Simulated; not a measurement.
# CaCo2As2 (I4/mmm): band structure with PBE

Aim: the band structure of CaCo2As2 with PBE.

Program: an electronic-structure code. These are calculated values, not measurements. Logs are shortened: lines on timing, memory, paths and dates and some standing lists are left out, and cuts for length are marked.

### 1 The crystal as given

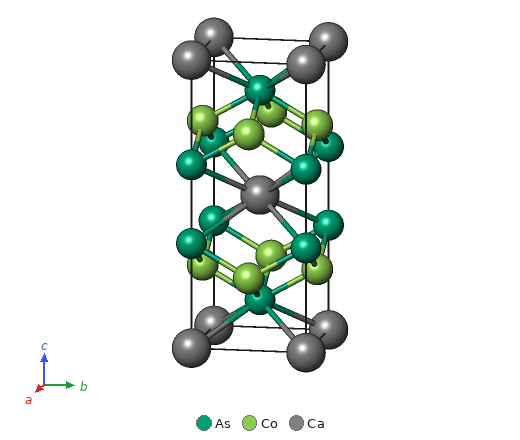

The structure, seen slightly off an axis (arsenic teal, cobalt green, calcium grey).

The cell is a database's computed one.

### 2 Band structure, PBE, non-collinear spin, ferromagnetic start, spin-orbit coupling

input.yaml reads:

```yaml
crystal:
  lattice:
    - [-2.0043614094, 2.0043614094, 5.0470084001]
    - [2.0043614094, -2.0043614094, 5.0470084001]
    - [2.0043614094, 2.0043614094, -5.0470084001]
  atoms:
    - { symbol: As, position: [0.63651616, 0.63651616, 0.0] }
    - { symbol: As, position: [0.36348384, 0.36348384, 0.0] }
    - { symbol: Co, position: [0.25, 0.75, 0.5], spin: 2.001, spin_axis: [1.155, 1.155, 1.155] }
    - { symbol: Co, position: [0.75, 0.25, 0.5], spin: 2.001, spin_axis: [1.155, 1.155, 1.155] }
    - { symbol: Ca, position: [0.0, 0.0, 0.0] }
hamiltonian:
  xc: pbe
  pseudopotentials: { kind: paw_fr }
magnetization:
  noncollinear: true
  spin_orbit: true
kpoints:
  mp_grid: { grid: [7, 7, 7] }
  band_path:
    path:
      - [[0.0, 0.0, 0.0], [-0.5, 0.5, 0.0], [-0.5, 0.5, -0.0788594991], [-0.2894297496, 0.2894297496, -0.2894297496], [0.0, 0.0, 0.0], [0.5, 0.5, -0.5], [0.2894297496, 0.7105702504, -0.7105702504], [0.0, 0.5, -0.5], [-0.25, 0.75, -0.25], [0.0788594991, 0.9211405009, -0.5], [0.5, 0.5, -0.5]]
      - [[-0.5, 0.5, 0.0], [-0.25, 0.75, -0.25]]
    npoints: 14
scf:
  occupations: { method: fermi_dirac, width: 0.05 }
  n_extra_bands: 12
output:
  forces: true
  stress: true
  eigenvalues: true
  fatbands: true
  write_density: true
  write_potential: true
  elf: true
  volumetric_format: npy
```

Potentials or basis: built-in PAW.

Run with:

```bash
dft run input.yaml --threads 2 --pin off --max-ram 5632MiB --backend cpu --events-out ev --progress --plain --runs-dir out
```

The program printed:

```text
Warning: output.stress: scf.convergence.dr2_threshold = 1e-7 eV (the SCF's general default) is looser than the 5e-10 eV advised for a printed stress (1e-10 eV for each atom of the cell: 5). What an SCF threshold leaves in a stress goes as its square root, and in the free energy as the threshold itself, and one threshold admits the most on a small cell: of the crystals measured, under no hybrid functional and no lock of the moments, on runs that ended without the residual-converged pass, on stresses that held no estimate of that error, the worst erred by over 100 MPa in a component at 1e-7 eV an atom and by under 5 at 1e-10. Set scf.convergence.dr2_threshold to 5e-10 eV or tighter. The threshold is an SCF's pass mark: one that does not reach it within its budget of iterations ends unconverged, or closes short of it on a stop that the run arms, and scf.convergence.dr2_threshold's page says what that costs each kind of run
Warning: RAYON_NUM_THREADS=2 ignored (pool sized by the plan → 2); use --threads N
scf.n_extra_bands = 12 over 74 filled bands (N_el = 74.0): the run solves 86 bands
Engine: dft, aarch64-unknown-linux-gnu
Pseudopotentials: kind: paw_fr
Pseudopotential: As, paw_fr, valence charge 15, recommended cutoff 420 eV (normal), As.paw#standard-fr
Pseudopotential: Co, paw_fr, valence charge 17, recommended cutoff 420 eV (normal), Co.paw#standard-fr
Pseudopotential: Ca, paw_fr, valence charge 10, recommended cutoff 420 eV (normal), Ca.paw#standard-fr
Functional definition: PBE
  parameter kappa = 0.804
  parameter beta = 0.06672455060314922
  exchange = pbe_x(kappa = kappa, mu = beta*pi^2/3)
  correlation = pbe_c(beta = beta)
Crystal: 5 atoms, lattice volume = 81.105 Å³
Basis set: ecut = 420 eV, 1605 PW (Γ), exchange–correlation on 80×80×80 points (8 copies of the dense FFT grid, shifted against one another)
Bands: 86, of which v1, the nominal top of the filled ones, is band 74 counted from 1 (73 counted from 0)
Symmetry: 2 space group operations + 2 with time reversal
Magnetic group: BNS 12.62 (UNI 69), of the structure as read, at distance tolerance 4.3e-5 Å
k-points: 100 of 343 (time reversal used)
Projection manifold: j_resolved (fully-relativistic pseudo-atomic orbitals)
Non-local potential: As, projectors of the file, l = 0: 2, l = 1: 4, l = 2: 6, l = 3: 2
Non-local potential: Co, projectors of the file, l = 0: 3, l = 1: 4, l = 2: 6, l = 3: 2
Non-local potential: Ca, projectors of the file, l = 0: 3, l = 1: 4, l = 2: 4
PAW form: soft (Blöchl's): semilocal exchange-correlation on the pseudo side does not see the compensation charge
PAW one-centre angular grid: As, 590 points (default); XC on 64 Gauss nodes
PAW one-centre angular grid: Co, 590 points (default); XC on 64 Gauss nodes
PAW one-centre angular grid: Ca, 110 points (default); XC on 64 Gauss nodes
Initial density: superposition of atomic densities (chi_scale 0.1, normalization cell, long waves kept (reshape's long-wave potential 0.00 eV rms))
Starting moments: Σ|m| = 4.002 μB on 2 of 5 sites
Initial wavefunctions: pseudopotential atomic-orbital guess
Functional: x = pbe(κ = 0.804, μ = 0.2195149727645171), c = pbe(β = 0.06672455060314922)
iter 1 solved again at ethr=2.65e-3 eV; its pass at ethr=3.10e-3 eV (dr2=1.96e0 eV) is discarded
SCF iter   1: F=—  HF=-21785.364289 eV  |F-HF|=—  |Δ(HF+E_count)|=         —  Δρ=5.86e-2  dr2=1.99e0  dr2_m=1.92e0  ethr=2.65e-3  |M|=2.12e0 ∫|m|=2.41e0 μB  |m|>n=0.0e0 m-floor=0.0e0 τ_xc=5.6e-15 mc-row=0.0e0  β_m=0.30  ⟨swp⟩=1.3  Hψ=51702  notcnv=0
preconditioner: auto → Kerker (q_TF=auto, 2.687 Å⁻¹)  [metal: Δε(μ)=0.031 eV  Ē_g=9.296 eV  σ=0.050 eV  W_gap=0.15  n_scr=32 (ndim 8)  ℏωp=24.7 eV  f_vac=0.000  D(μ)=2.46/eV (n_scr^D=14)]
spin=Noncollinear: Kerker preconditioning applied to the charge; magnetization (m_x, m_y, m_z) channels mix plain (no charge-response kernel on spin).
[... 16 lines left out ...]
SCF iter  16: F=—  HF=-21785.218493 eV  |F-HF|=—  |Δ(HF+E_count)|=   1.89e-8  Δρ=1.11e-5  dr2=1.06e-7  dr2_m=6.26e-9  ethr=2.29e-9  |M|=1.34e0 ∫|m|=1.47e0 μB  |m|>n=0.0e0 m-floor=0.0e0 τ_xc=8.9e-4 mc-row=0.0e0  β_m=0.71  ⟨swp⟩=2.0  Hψ=10933  notcnv=0  defer=264
SCF iter  17: F=-21785.218493 eV  HF=-21785.218493 eV  |F-HF|=3.21e-8  |Δ(HF+E_count)|=   4.91e-9  Δρ=9.33e-6  dr2=5.48e-8  dr2_m=8.24e-10  ethr=1.35e-10  |M|=1.34e0 ∫|m|=1.47e0 μB  |m|>n=0.0e0 m-floor=0.0e0 τ_xc=8.9e-4 mc-row=0.0e0  ⟨swp⟩=14.1  Hψ=57391  notcnv=0
SCF 1 converged in 17 iterations: F = -21785.218493 eV  dr2 = 5.48e-8
NSCF: frozen V_eff on 156 k-points
SCF converged after 17 iterations
Magnetization: |M| = 1.3390 μB,  M = (+0.7729, +0.7729, +0.7735) μB
Absolute magnetization: 1.4701 μB (∫|m|, with the PAW one-centre terms)
  site 0: m = (+0.0030, +0.0030, +0.0030) μB, |m| = 0.0052 μB  (R = 0.95 Å)
  site 1: m = (+0.0030, +0.0030, +0.0030) μB, |m| = 0.0052 μB  (R = 0.95 Å)
  site 2: m = (+0.3806, +0.3806, +0.3809) μB, |m| = 0.6594 μB  (R = 0.95 Å)
  site 3: m = (+0.3806, +0.3806, +0.3809) μB, |m| = 0.6594 μB  (R = 0.95 Å)
  site 4: m = (+0.0044, +0.0044, +0.0044) μB, |m| = 0.0076 μB  (R = 1.30 Å)
Free energy (F): -21785.218493 eV
Harris-Foulkes:  -21785.218493 eV  (|F-HF|=3.21e-8)
Internal energy: -21785.196385 eV  (E = F + TS)
E sigma→0 (E₀):  -21785.207439 eV
Entropy (-TS):   -0.022108 eV (-4.422 meV/atom)
Fermi energy:    13.894803 eV
--- Per-component energies (eV) ---
  E_band       = -1099.586039
  E_kinetic    = 1400.732222
  E_local      = -11694.450116  (includes V_loc(G=0)·N_el)
  E_nonlocal   = -355.807827
  E_hartree    = 5445.068085
  E_xc         = -616.229884
  E_vxc        = -743.819865  (∫ρ·V_xc dr)
  E_paw        = -7570.614639  (= ΣΔE_a)
  E_vpaw       = -596.401650  (= ΣTr[D̂ρ^β])
  E_aug_tail   = 0.000219  (compensation charges beyond the density's cutoff)
  E_ewald      = -8393.894446
  E_smearing   = -0.022108  (= −TS)
  E_closure    = -0.000000  (closes the sum)
  Σ components = -21785.218493   (vs F -21785.218493, Δ=0.00e0)
--- Forces (eV/Å), atoms counted from 1 ---
  atom   1  As     0.00016413     0.00016413    -0.37556158
  atom   2  As    -0.00016413    -0.00016413     0.37556158
  atom   3  Co     0.00007141    -0.00007141    -0.00000000
  atom   4  Co    -0.00007141     0.00007141     0.00000000
  atom   5  Ca     0.00000000     0.00000000     0.00000000
  max |Σ_I F_I| component: 1.83e-18 eV/Å
--- Stress (GPa, compression-positive) ---
        2.327220      -0.000117       0.000565
       -0.000117       2.327220       0.000565
        0.000552       0.000552       2.974910
  P = ⅓ Tr σ = 2.5431 GPa (25.431 kbar)
--- Band table (eV; the first three rows and the last of 100) ---
  k-point 0: bands = ["-81.2947", "-81.2879", "-80.5092", "-80.5022", "-45.6968", "-45.6696", "-45.4255", "-45.4025", "-44.0421", "-44.0126", "-43.6751", "-43.6551", "-43.4561", "-43.4278", "-43.2556", "-43.2357", "-27.0386", "-27.0326", "-22.5341", "-22.5336", "-22.5248", "-22.5243", "-22.4772", "-22.4761", "-22.4759", "-22.4747", "-21.8141", "-21.8138", "-21.7948", "-21.7945", "-21.7902", "-21.7898", "-21.7822", "-21.7819", "-21.7374", "-21.7357", "-21.7356", "-21.7340", "-8.3298", "-8.3266", "-7.9636", "-7.9584", "-7.9437", "-7.9423", "0.3595", "0.3747", "3.2009", "3.2166", "7.5023", "7.5875", "9.8229", "9.8611", "10.0484", "10.0949", "10.3113", "10.4659", "10.5405", "10.5579", "10.5821", "10.6716", "10.7124", "11.5304", "12.3278", "12.4480", "12.6721", "12.8068", "12.8483", "12.8925", "12.9417", "12.9935", "13.0650", "13.2400", "13.2716", "14.1796", "14.5417", "14.5575", "15.2062", "15.2474", "15.5176", "15.5529", "16.5760", "16.6644", "17.4289", "17.6269", "17.6279", "17.6935"]
  k-point 1: bands = ["-81.2940", "-81.2884", "-80.5085", "-80.5028", "-45.6947", "-45.6717", "-45.4227", "-45.4054", "-44.0404", "-44.0143", "-43.6738", "-43.6568", "-43.4505", "-43.4334", "-43.2556", "-43.2360", "-27.0371", "-27.0311", "-22.5342", "-22.5337", "-22.5250", "-22.5245", "-22.4772", "-22.4761", "-22.4757", "-22.4746", "-21.8142", "-21.8139", "-21.7949", "-21.7945", "-21.7905", "-21.7901", "-21.7822", "-21.7819", "-21.7372", "-21.7356", "-21.7355", "-21.7339", "-8.3388", "-8.3354", "-7.9788", "-7.9736", "-7.9454", "-7.9439", "0.6204", "0.6361", "3.1648", "3.1797", "7.7143", "7.7946", "9.3337", "9.5352", "9.8547", "9.8756", "9.9796", "10.0416", "10.4699", "10.5710", "10.6623", "10.7367", "10.8092", "11.6552", "12.2478", "12.3913", "12.4807", "12.4936", "12.6524", "12.8376", "12.8850", "12.9623", "13.0689", "13.1098", "13.2394", "13.7905", "13.9992", "14.3058", "14.3882", "14.7694", "16.5049", "16.6415", "17.2113", "17.2130", "17.2773", "17.3547", "18.2623", "18.2748"]
  k-point 2: bands = ["-81.2925", "-81.2898", "-80.5069", "-80.5042", "-45.6902", "-45.6767", "-45.4164", "-45.4120", "-44.0366", "-44.0182", "-43.6707", "-43.6603", "-43.4461", "-43.4379", "-43.2555", "-43.2364", "-27.0337", "-27.0277", "-22.5344", "-22.5340", "-22.5256", "-22.5251", "-22.4772", "-22.4761", "-22.4754", "-22.4743", "-21.8144", "-21.8141", "-21.7951", "-21.7948", "-21.7912", "-21.7910", "-21.7823", "-21.7819", "-21.7367", "-21.7353", "-21.7350", "-21.7337", "-8.3574", "-8.3538", "-8.0087", "-8.0033", "-7.9471", "-7.9457", "1.2256", "1.2437", "3.1097", "3.1231", "7.7435", "7.8309", "8.6981", "8.8270", "9.1371", "9.2774", "9.8507", "9.9712", "10.6739", "10.7197", "10.9111", "10.9809", "11.1342", "11.7414", "11.9384", "12.0892", "12.2491", "12.3744", "12.4493", "12.5950", "12.6492", "12.6538", "12.7741", "12.9831", "13.1678", "13.3221", "13.4919", "13.7820", "14.3582", "14.4026", "16.3966", "16.4897", "17.3719", "17.4588", "17.6635", "17.6901", "17.7647", "17.8614"]
  k-point 99: bands = ["-81.2943", "-81.2881", "-80.5088", "-80.5025", "-45.6954", "-45.6709", "-45.4244", "-45.4036", "-44.0406", "-44.0140", "-43.6742", "-43.6562", "-43.4548", "-43.4292", "-43.2547", "-43.2368", "-27.0377", "-27.0317", "-22.5335", "-22.5330", "-22.5256", "-22.5251", "-22.4776", "-22.4765", "-22.4754", "-22.4742", "-21.8140", "-21.8136", "-21.7949", "-21.7946", "-21.7918", "-21.7915", "-21.7807", "-21.7803", "-21.7369", "-21.7360", "-21.7353", "-21.7343", "-8.3375", "-8.3343", "-7.9730", "-7.9676", "-7.9520", "-7.9490", "1.4945", "1.5023", "1.6355", "1.6600", "8.3481", "8.4263", "9.7957", "9.8442", "9.8903", "10.0395", "10.0831", "10.1327", "10.2382", "10.3404", "10.6872", "10.7384", "11.1136", "11.6143", "11.9708", "12.4456", "12.5485", "12.5825", "12.6084", "12.9532", "13.0091", "13.2490", "13.2662", "14.2220", "14.2830", "14.3986", "14.4772", "14.7886", "15.4426", "15.6936", "16.0363", "16.2715", "16.3691", "16.6430", "16.7995", "16.9556", "17.1664", "17.2061"]
```

Wall time 7.2 min (2 threads of Arm Neoverse V2, shared host); peak memory 1.7 GiB.

Results:

```
Free energy            : -21785.2185 eV
Pressure               : 2.5 GPa
Largest force          : 0.376 eV/Å
Band gap on the k mesh : none (metal or under the smearing width)
Net moment             : 1.34 μB per cell
Absolute moment        : 1.47 μB per cell
```

Forces on the atoms (eV/Å):
```
As   0.000  0.000 -0.376
As   0.000  0.000  0.376
Co   0.000  0.000  0.000
Co   0.000  0.000  0.000
Ca   0.000  0.000  0.000
```

Stress tensor (GPa, compression positive):
```
2.33 0.00 0.00
0.00 2.33 0.00
0.00 0.00 2.97
```

Levels at the corners of the path, in eV from the Fermi level:
```tsv
point	band 72	band 73	band 74	band 75	band 76	band 77
Γ	-0.65	-0.62	0.28	0.65	0.66	1.31
X	-1.00	-0.84	-0.83	-0.66	-0.58	0.27
Y	-0.87	-0.83	-0.67	-0.56	-0.50	0.24
S	-0.12	-0.07	-0.04	0.25	0.52	1.62
Γ	-0.65	-0.62	0.28	0.65	0.66	1.31
Z	0.18	0.24	0.30	0.72	1.01	1.22
S1	-0.12	-0.07	-0.04	0.25	0.52	1.62
N	-0.77	0.03	0.54	0.77	1.05	1.09
P	-1.11	-0.84	-0.83	-0.62	-0.61	0.20
Y1	-0.86	-0.84	-0.66	-0.57	-0.49	0.26
Z	0.18	0.24	0.30	0.72	1.01	1.22
X	-1.00	-0.84	-0.83	-0.66	-0.58	0.27
P	-1.11	-0.84	-0.83	-0.62	-0.61	0.20
```

Moments on the atoms (μB; x, y, z):
```
As  0.01 0.01 0.01
As  0.01 0.01 0.01
Co  0.37 0.37 0.37
Co  0.37 0.37 0.37
Ca  0.00 0.00 0.00
```

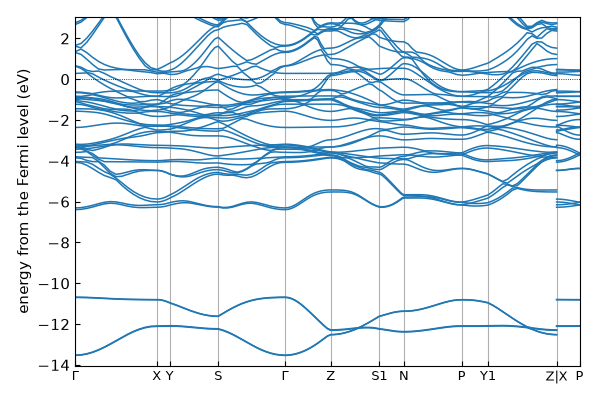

Bands along the path. Deeper bands lie below the picture.

The maps below are laid out on the conventional cell.

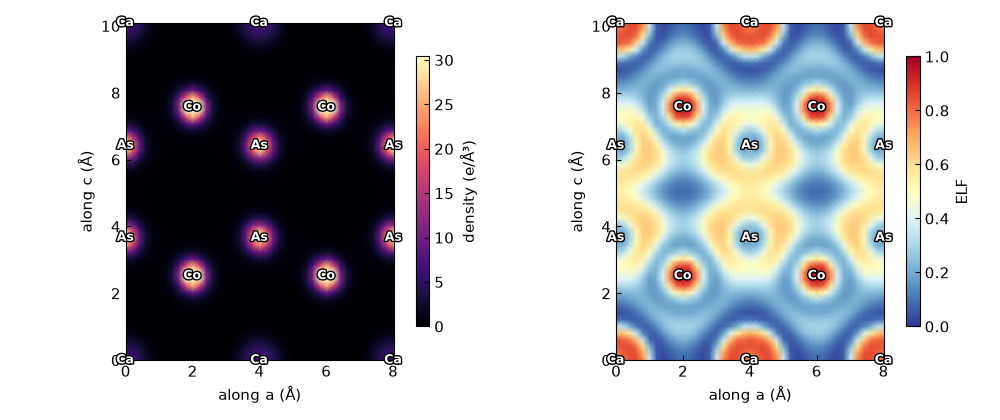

Density (left) and ELF (right) in the ac plane at y = 0.000 (fractional), which holds As and Co and Ca. Only atoms in the plane are labelled; the density scale stops at 30.39 e/Å³. Both are smooth PAW fields of the valence electrons: close to the nuclei they are not physical.

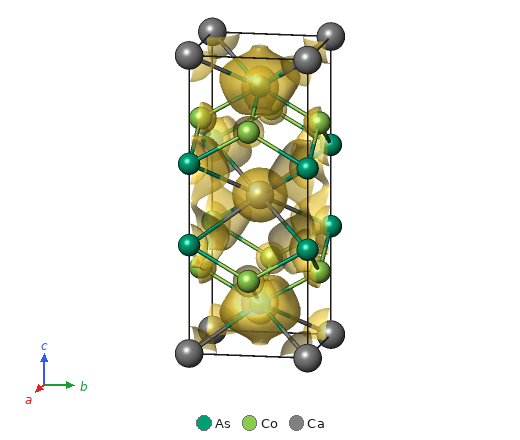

Surface of ELF = 0.53, just under the lower of the main maxima, in one cell; it is cut at the cell's faces.

ELF peaks at 0.64 beside As, off the lines to its neighbours, 0.9 Å from As; 0.59 on the As–As line, 1.0 Å from As.

Caveat: the thresholds are loose for stress.
